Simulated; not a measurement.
SnS (space group Cmcm, No. 63): coordinates from a relaxation with the program, DFT, r2SCAN+rVV10, plane waves, PAW.

```
Sn S
1.0
     4.06064    0.00000    0.00000
     0.00000   11.57911    0.00000
     0.00000    0.00000    4.06471
Sn S
4 4
Direct
  0.50000 0.62525 0.25000
  0.00000 0.87475 0.75000
  0.00000 0.12525 0.25000
  0.50000 0.37475 0.75000
  0.50000 0.84756 0.25000
  0.00000 0.65244 0.75000
  0.00000 0.34756 0.25000
  0.50000 0.15244 0.75000
```

Bonds are taken as S–Sn below 3.3 Å; no other contact counts. Atoms with one bond or none are removed and atoms with two bonds are replaced by edges, until no such atom is left.

Derive the underlying net.

The result is a uninodal 5-connected, two-periodic (layers) net: Sn and S are 5-connected nodes. The layers lie parallel to (010).

```csv
node,links,point symbol,coordination sequence
Sn and S,5,4^8.6^2,5 12 20 28 36
```

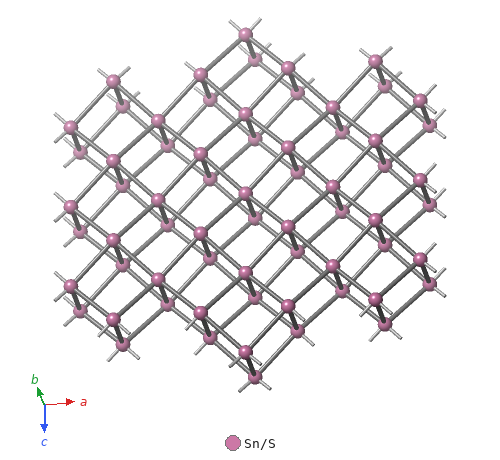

Nodes are coloured by topological kind. One layer is drawn. Short stubs are edges that leave the cut-out.

The r2SCAN+rVV10 relaxation behind this (4 atoms in its input) took 55 s of wall time on 4 threads of Arm Neoverse V1, with a peak memory of 1 GiB. The host was shared with other jobs. The program was a development build.
